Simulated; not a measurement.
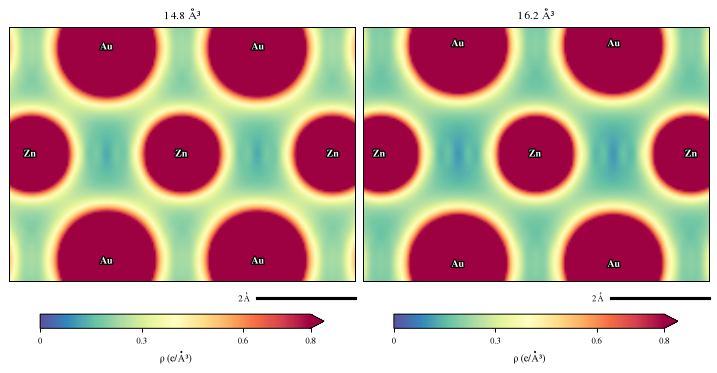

ZnAu. The valence electron density of cells scaled evenly to different volumes (given per atom above each panel), on the (110) plane of each (indices in the axes of the cell below), at one length scale and on one colour scale.

Computed without spin polarisation.

Computed with an electronic-structure code, DFT PBEsol, scalar-relativistic, plane waves, PAW.

The largest cell:

```
Zn Au
1.0
     3.18954    0.00000    0.00000
     0.00000    3.18954    0.00000
     0.00000    0.00000    3.18954
Zn Au
1 1
Cartesian
  1.5948 1.5948 1.5948
  0.0000 0.0000 0.0000
```

| volume (Å³/atom) | Zn–Au contact in the plane (Å) | ρ at its midpoint (e/Å³) | pressure (GPa) | 
| --- | --- | --- | --- |
| 14.85 | 2.682 | 0.319 | 4.7 | 
| 15.31 | 2.709 | ? | ? | 
| 16.22 | 2.762 | 0.277 | −7.1 | 

**Estimate the missing row, and compare with the calculation.**

Over the known rows ln ρ falls by 1.76 per Å of Zn–Au distance (the line through the two), which gives 0.304 e/Å³ at 2.709 Å; the calculation gives 0.304 e/Å³. For the pressure, a straight line in volume between the neighbouring rows gives 0.7 GPa; the calculation gives 0.0, lower because pressure rises ever faster on compression.

Run times: 3 timed runs behind this (PBEsol single point; inputs of 2 atoms) needed 3.6 to 25 s of wall time each, on one thread of Intel Xeon Platinum 8488C (Sapphire Rapids). Launch command: `dft run input.yaml --threads 1 --pin off --max-ram 2560MiB --backend cpu --events-out ev --progress --plain --runs-dir out`. The hosts were shared, so the times are rough. The program was a development build.
